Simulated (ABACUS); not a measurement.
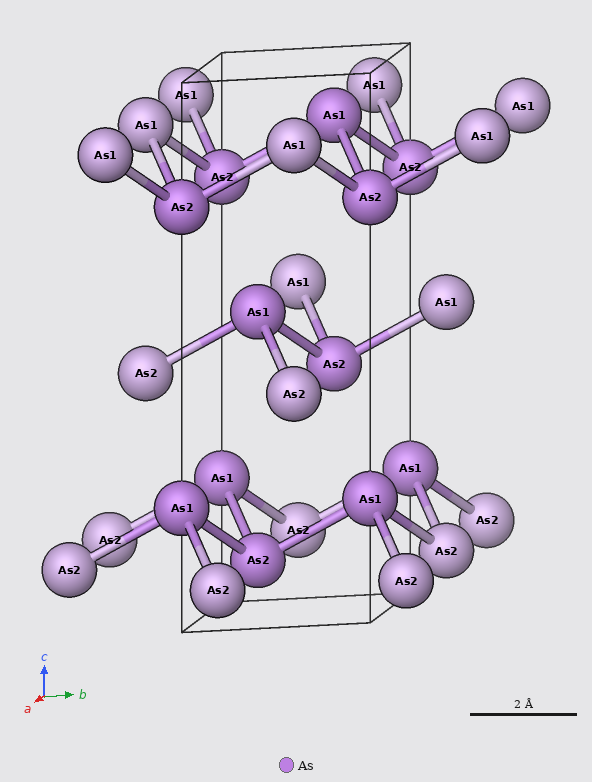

Figure 1. The structure (ball-and-stick view of the cell 3 times as large as that of the calculation, set on its symmetry axes, seen slightly off an axis; neighbours outside the cell are drawn fainter; atoms are numbered from 1 in the order of the input). Near neighbours in the crystal (not all of them lie inside the picture): As has 3 As at 2.51 Å.

## Electronic-structure run of As (part 1 of 3)

- system: As (R-3m, 2 atoms in the cell)
- method: Kohn-Sham DFT of a periodic cell, PBE, spin-orbit coupling, PseudoDojo NC FR 0.4 PBE stringent, no spin polarisation (ABACUS 3.10.1)

The structure derives from an entry of the Crystallography Open Database.

**The program's output**
```
ABACUS v3.10.1

               Atomic-orbital Based Ab-initio Computation at UStc

 ------------------------------------------------------------------------------------

 READING GENERAL INFORMATION
                           global_out_dir = OUT.As/
                           global_in_card = INPUT
                               pseudo_dir = ./
                              orbital_dir = ./
                                    DSIZE = 4
                                    GSIZE = 1

 READING UNITCELL INFORMATION
                                    ntype = 1
                  lattice constant (Bohr) = 1.88973
              lattice constant (Angstrom) = 1

 READING ATOM TYPE 1
                               atom label = As
                      L=0, number of zeta = 3
                      L=1, number of zeta = 3
                      L=2, number of zeta = 2
             number of atom for this type = 2
               magnetization of element 1 = [ 0, 0, 0 ]

                        TOTAL ATOM NUMBER = 2
DIRECT COORDINATES
    atom                   x                   y                   z     mag                  vx                  vy                  vz
taud_As1            0.2260000000        0.2260000000        0.2260000000  0.0000        0.0000000000        0.0000000000        0.0000000000
taud_As2            0.7740000000        0.7740000000        0.7740000000  0.0000        0.0000000000        0.0000000000        0.0000000000

                          Volume (Bohr^3) = 290.59
                             Volume (A^3) = 43.0609

 Lattice vectors: (Cartesian coordinate: in unit of a_0)
              +1.8808            +1.08588            +3.51406
              -1.8808            +1.08588            +3.51406
                   +0            -2.17176            +3.51406
 Reciprocal vectors: (Cartesian coordinate: in unit of 2 pi/a_0)
            +0.265845           +0.153486           +0.094857
            -0.265845           +0.153486           +0.094857
                   +0           -0.306971           +0.094857
 The esolver type has been set to : ksdft_lcao

                PAO radial cut off (Bohr) = 10

 Read in pseudopotential file is As.upf
                     pseudopotential type = NC
          exchange-correlation functional = PBE
                 nonlocal core correction = 1
                        valence electrons = 23
                                     lmax = 2
                           number of zeta = 8
                     number of projectors = 10
                           L of projector = 0
                           L of projector = 0
                           L of projector = 1
                           L of projector = 1
                           L of projector = 1
                           L of projector = 1
                           L of projector = 2
                           L of projector = 2
                           L of projector = 2
                           L of projector = 2
     initial pseudo atomic orbital number = 52

 SETUP THE ELECTRONS NUMBER
            electron number of element As = 23
      total electron number of element As = 46
            AUTOSET number of electrons:  = 46
                           occupied bands = 46
                                   NLOCAL = 88
                                   NBANDS = 68
                                   NBANDS = 68
                                   NLOCAL = 88

%%%%%%%%%%%%%%%%%%%%%%%%%%%%%%%%%%%%%%%%%%%%%%%%%%%%%%%%%%%%%%%%%%%%%%%%%%%%%%%%%%%%%%%%%%%%%%%%%%%%%%%%%%
 Warning: the number of valence electrons in pseudopotential > 5 for As: [Ar] 3d10 4s2 4p3
 Pseudopotentials with additional electrons can yield (more) accurate outcomes, but may be less efficient.
 If you're confident that your chosen pseudopotential is appropriate, you can safely ignore this warning.
%%%%%%%%%%%%%%%%%%%%%%%%%%%%%%%%%%%%%%%%%%%%%%%%%%%%%%%%%%%%%%%%%%%%%%%%%%%%%%%%%%%%%%%%%%%%%%%%%%%%%%%%%%

 SETUP THE PLANE WAVE BASIS
 energy cutoff for charge/potential (unit:Ry) = 420
            fft grid for charge/potential = [ 54, 54, 54 ]
                        fft grid division = [ 2, 2, 2 ]
        big fft grid for charge/potential = [ 27, 27, 27 ]
                                     nbxx = 5103
                                     nrxx = 40824

 SETUP PLANE WAVES FOR CHARGE/POTENTIAL
                    number of plane waves = 42319
                         number of sticks = 1659

 PARALLEL PW FOR CHARGE/POTENTIAL
     PROC   COLUMNS(POT)             PW
        1            415          10581
        2            414          10578
        3            415          10580
        4            415          10580
 --------------- sum -------------------
        4           1659          42319
                            number of |g| = 2861
                                  max |g| = 37.9857
                                  min |g| = 0.0809806

----------- Double Check Mixing Parameters Begin ------------
mixing_type: broyden
mixing_beta: 0.4
mixing_gg0: 1
mixing_gg0_min: 0.1
mixing_beta_mag: 1.6
mixing_gg0_mag: 0
mixing_ndim: 8
----------- Double Check Mixing Parameters End ------------

 SETUP K-POINTS
                                    nspin = 4
                   Input type of k points = Monkhorst-Pack(Gamma)
                                   nkstot = 216
K-POINTS DIRECT COORDINATES
 KPOINTS    DIRECT_X    DIRECT_Y    DIRECT_Z  WEIGHT
       1  0.00000000  0.00000000  0.00000000  0.0046
       2  0.16666667  0.00000000  0.00000000  0.0046
       3  0.33333333  0.00000000  0.00000000  0.0046
       4  0.50000000  0.00000000  0.00000000  0.0046
       5  0.66666667  0.00000000  0.00000000  0.0046
       6  0.83333333  0.00000000  0.00000000  0.0046
       7  0.00000000  0.16666667  0.00000000  0.0046
       8  0.16666667  0.16666667  0.00000000  0.0046
       9  0.33333333  0.16666667  0.00000000  0.0046
      10  0.50000000  0.16666667  0.00000000  0.0046
      11  0.66666667  0.16666667  0.00000000  0.0046
      12  0.83333333  0.16666667  0.00000000  0.0046
      13  0.00000000  0.33333333  0.00000000  0.0046
      14  0.16666667  0.33333333  0.00000000  0.0046
      15  0.33333333  0.33333333  0.00000000  0.0046
      16  0.50000000  0.33333333  0.00000000  0.0046
      17  0.66666667  0.33333333  0.00000000  0.0046
      18  0.83333333  0.33333333  0.00000000  0.0046
      19  0.00000000  0.50000000  0.00000000  0.0046
      20  0.16666667  0.50000000  0.00000000  0.0046
      21  0.33333333  0.50000000  0.00000000  0.0046
      22  0.50000000  0.50000000  0.00000000  0.0046
      23  0.66666667  0.50000000  0.00000000  0.0046
      24  0.83333333  0.50000000  0.00000000  0.0046
      25  0.00000000  0.66666667  0.00000000  0.0046
      26  0.16666667  0.66666667  0.00000000  0.0046
      27  0.33333333  0.66666667  0.00000000  0.0046
      28  0.50000000  0.66666667  0.00000000  0.0046
      29  0.66666667  0.66666667  0.00000000  0.0046
      30  0.83333333  0.66666667  0.00000000  0.0046
[... 186 further k points ...]

           k-point number in this process = 216
       minimum distributed K point number = 216

[... K-POINTS CARTESIAN COORDINATES: 216 rows ...]

[... K-POINTS DIRECT COORDINATES: 216 rows ...]

 SETUP PLANE WAVES FOR WAVE FUNCTIONS
     energy cutoff for wavefunc (unit:Ry) = 105
              fft grid for wave functions = [ 54, 54, 54 ]
                    number of plane waves = 6935
                         number of sticks = 489

 PARALLEL PW FOR WAVE FUNCTIONS
     PROC   COLUMNS(POT)             PW
        1            122           1733
        2            122           1733
        3            123           1734
        4            122           1735
 --------------- sum -------------------
        4            489           6935

 SET NONLOCAL PSEUDOPOTENTIAL PROJECTORS
 max number of nonlocal projetors among all species is 10

 -------------------------------------------
 SELF-CONSISTENT
 -------------------------------------------

 SETUP SEARCHING RADIUS FOR PROGRAM TO SEARCH ADJACENT ATOMS
                  longest orb rcut (Bohr) = 7
   longest nonlocal projector rcut (Bohr) = 1.62
                     search radius (Bohr) = 17.2
              searching radius is (Bohr)) = 17.2
         searching radius unit is (Bohr)) = 1.89
                         PeriodicBoundary = 1
                        Radius(unit:lat0) = 9.12
                                   glayer = [ 4, 4, 4 ]
                             glayer_minus = [ 3, 3, 3 ]

Find the coordinate range of the input atom(unit:lat0).
                                  min_tau = [ -11.3, -13, -29.2 ]
                                  max_tau = [ 11.3, 13, 39.8 ]
                                BoxNumber = [ 7, 7, 7 ]

 SETUP EXTENDED REAL SPACE GRID FOR GRID INTEGRATION
                          real space grid = [ 54, 54, 54 ]
                 big cell numbers in grid = [ 27, 27, 27 ]
             meshcell numbers in big cell = [ 2, 2, 2 ]
                        extended fft grid = [ 33, 33, 33 ]
                dimension of extened grid = [ 94, 94, 94 ]
                            UnitCellTotal = 125
              Atom number in sub-FFT-grid = 2
    Local orbitals number in sub-FFT-grid = 88
                                ParaV.nnr = 98736
                                 init_chg = atomic

 LCAO ALGORITHM --------------- ION=   1  ELEC=   1--------------------------------
total magnetism (Bohr mag/cell)	-1.34744e-15	1.76783e-16	5.44383e-16
       absolute magnetism (Bohr mag/cell) = 4.4173e-15

 Density error is 0.0143213148598
----------------------------------------------------------
     Energy           Rydberg                 eV
----------------------------------------------------------
 E_KohnSham     -1220.8370655747     -16610.3404214157
 E_Harris       -1220.9668913458     -16612.1067916496
 E_Fermi        0.8829866221         12.0136493183
----------------------------------------------------------

 LCAO ALGORITHM --------------- ION=   1  ELEC=   2--------------------------------
total magnetism (Bohr mag/cell)	-1.37161e-16	1.66184e-16	-8.11407e-16
       absolute magnetism (Bohr mag/cell) = 4.68122e-15

 Density error is 0.00883163076396
----------------------------------------------------------
     Energy           Rydberg                 eV
----------------------------------------------------------
 E_KohnSham     -1220.8369366144     -16610.3386668205
 E_Harris       -1220.8189416434     -16610.0938326792
 E_Fermi        0.8852190994         12.0440237298
----------------------------------------------------------

 LCAO ALGORITHM --------------- ION=   1  ELEC=   3--------------------------------
total magnetism (Bohr mag/cell)	-7.49198e-16	-6.08654e-16	8.73923e-16
       absolute magnetism (Bohr mag/cell) = 4.3634e-15

 Density error is 0.000639683358214
----------------------------------------------------------
     Energy           Rydberg                 eV
----------------------------------------------------------
 E_KohnSham     -1220.8369840777     -16610.3393125916
 E_Harris       -1220.7066190899     -16608.5656059376
 E_Fermi        0.8893853642         12.1007086713
----------------------------------------------------------

 LCAO ALGORITHM --------------- ION=   1  ELEC=   4--------------------------------
total magnetism (Bohr mag/cell)	4.09182e-16	-3.6232e-16	1.51787e-15
       absolute magnetism (Bohr mag/cell) = 3.48136e-15

 Density error is 0.000119283316392
----------------------------------------------------------
     Energy           Rydberg                 eV
----------------------------------------------------------
 E_KohnSham     -1220.8369900424     -16610.3393937456
 E_Harris       -1220.8351903240     -16610.3149073204
 E_Fermi        0.8900759759         12.1101049253
----------------------------------------------------------

 LCAO ALGORITHM --------------- ION=   1  ELEC=   5--------------------------------
total magnetism (Bohr mag/cell)	-1.78243e-16	-1.26819e-17	-7.19528e-16
       absolute magnetism (Bohr mag/cell) = 4.15095e-15

 Density error is 4.748004013e-05
----------------------------------------------------------
     Energy           Rydberg                 eV
----------------------------------------------------------
 E_KohnSham     -1220.8369902344     -16610.3393963588
 E_Harris       -1220.8361114207     -16610.3274394841
 E_Fermi        0.8901210717         12.1107184847
----------------------------------------------------------

 LCAO ALGORITHM --------------- ION=   1  ELEC=   6--------------------------------
total magnetism (Bohr mag/cell)	6.87551e-16	-6.6386e-16	-1.44273e-15
       absolute magnetism (Bohr mag/cell) = 4.07587e-15

 Density error is 8.17150466322e-06
----------------------------------------------------------
     Energy           Rydberg                 eV
```
